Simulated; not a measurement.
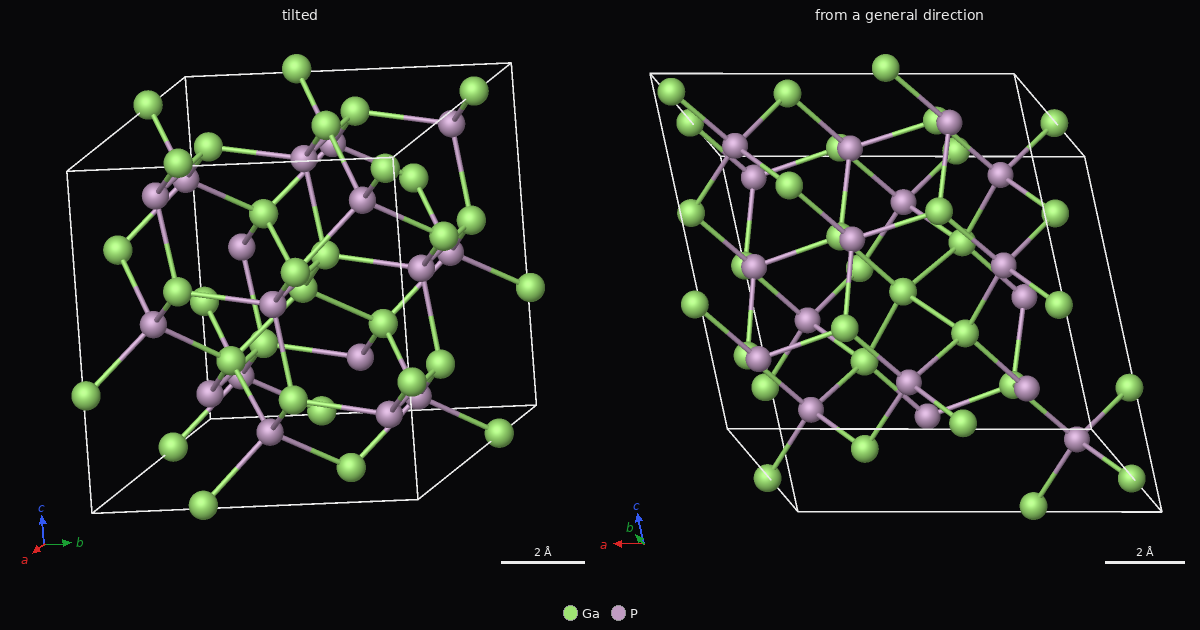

We look at a ball-and-stick model of the crystal slightly off an axis and from a general direction. Lines trace the edges of the supercell. The host is GaP, in a cell of 36 sites, and the cell is neutral.

**Describe the defect.**

Gallium on a phosphorus site (an antisite). It is bonded to four Ga in a distorted tetrahedral arrangement at about 2.4 to 2.5 Å.

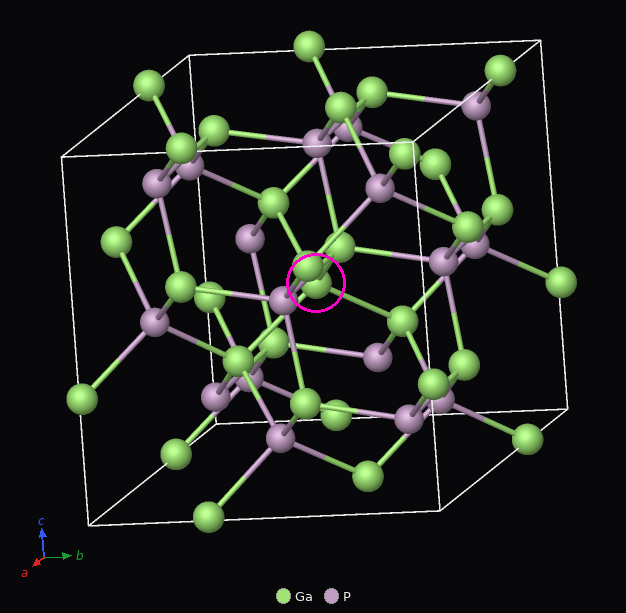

The same cell with a ring at the defect's site.

The atoms were relaxed in the host's cell with the program, DFT PBE, scalar-relativistic, plane waves, PAW.

Run time: the PBE relaxation behind this (36 atoms in its input) took 3.8 min of wall time on 4 threads of Arm Neoverse V2, with a peak memory of 2.8 GiB. The machine was shared, so the time is rough. The program was a development build.
